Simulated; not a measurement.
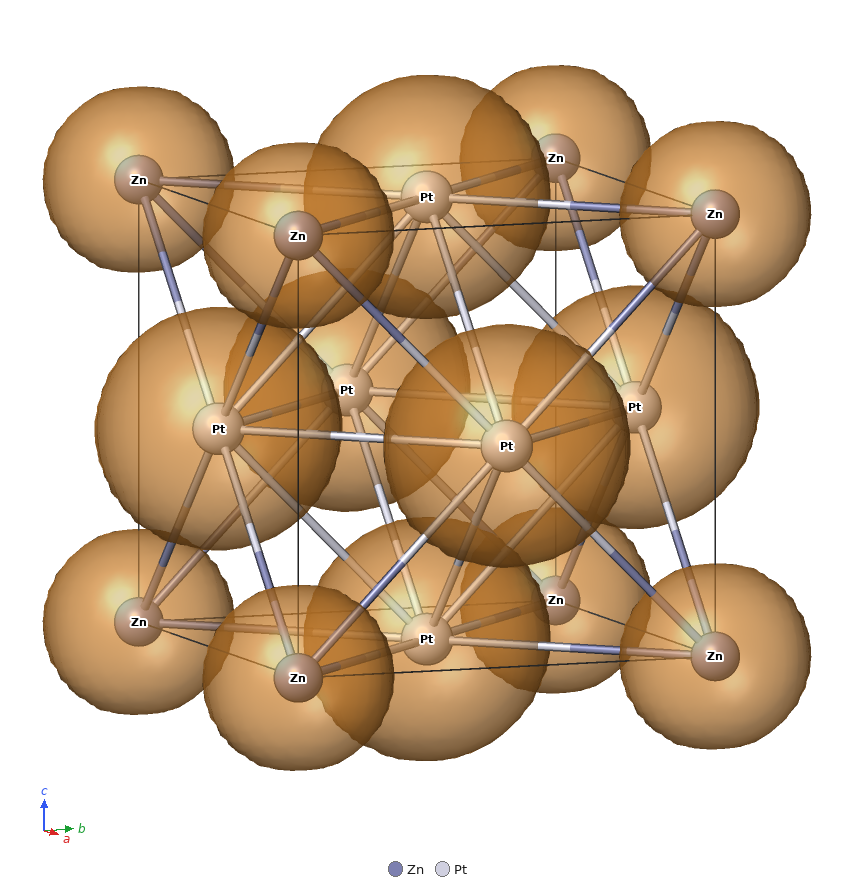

*ZnPt$_{3}$. Isosurface of the valence charge density (pseudo) at 0.6 e/Å³ (orange), seen slightly off an axis. Sticks mark near contacts.*

Space group Pm-3m; changed on purpose from its base cell (equal strain along all axes, cell held, atoms relaxed: +2.0 %); computed pressure about −12 GPa in this cell.

Level of theory: DFT PBEsol, scalar-relativistic, plane waves, PAW.

Which contacts does the surface bridge?

Answer. At this value the density breaks into separate islands; it holds about 80 % of the electrons treated as valence (semicore included). It bridges none of the near contacts. It is pinched off along the sampled Zn–Pt (2.79 Å) and Pt–Pt (2.79 Å) contacts. On the grid the lowest density along these lines, outside the cores, is 0.25 e/Å³ (Zn–Pt, 2.79 Å) and 0.37 e/Å³ (Pt–Pt, 2.79 Å).

Does the calculation make it a metal, or give it a gap?

Answer. It has no gap at the Fermi level at this level of theory.

Run time: the PBEsol single point behind this (4 atoms in its input) needed 20 s of wall time on one thread of Arm Neoverse V1, with a peak memory of 0.46 GiB. The host was shared with other jobs. The program was a development build.
